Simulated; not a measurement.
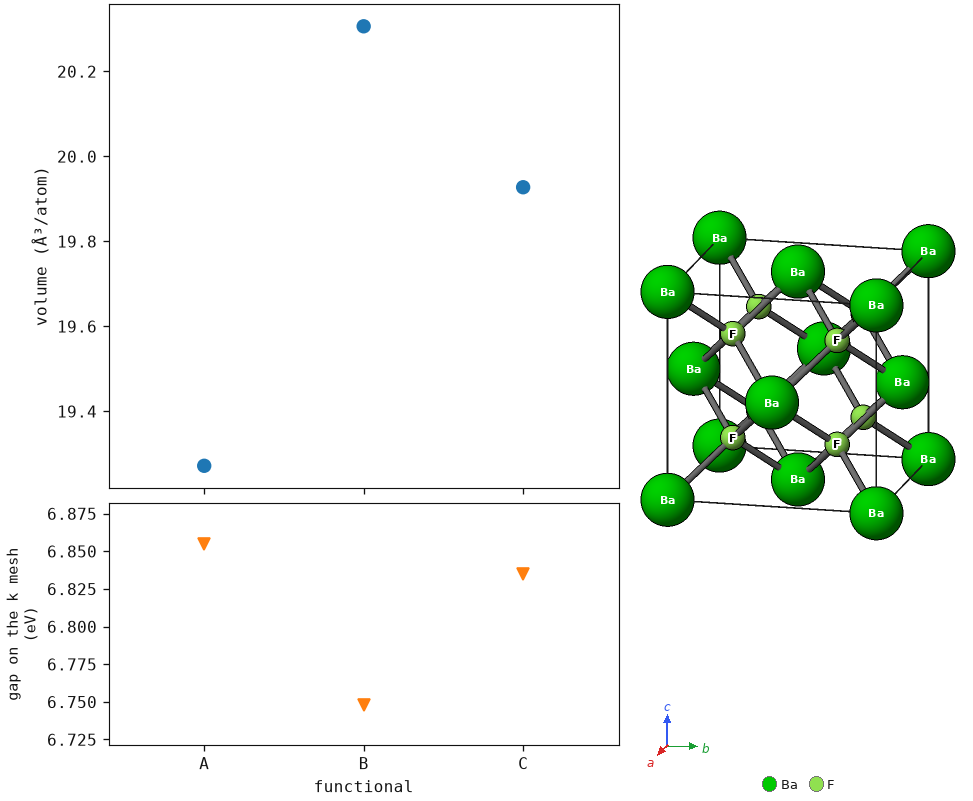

Plotted: volume by functional, with the gap on the k mesh below, for BaF₂, space group Fm-3m (No. 225). The labels are replaced by letters. In alphabetical order the cases are: PBE; PBE+D3(BJ); PBEsol. The conventional cell is drawn beside the plot.

The cell holds 3 atoms.

Computed with an electronic-structure code: volume and cell lengths of one structure relaxed by several density functionals; plane waves with PAW datasets, Γ-centred k mesh. All runs: no spin polarisation.

| setting | value |
| --- | --- |
| occupations | Gaussian |
| smearing width | 0.02 eV |

The space group named is that of the starting cell.

Q: Which letter stands for which functional?

A: A: PBEsol (19.3 Å³/atom); B: PBE (20.3 Å³/atom); C: PBE+D3(BJ) (19.9 Å³/atom).

Cost: 3 of the runs behind this (inputs of 3 atoms) needed 6.9 to 14 s of wall time each, on one thread of Arm Neoverse N1 or Arm Neoverse V2. The hosts were shared with other jobs. The program was a development build.
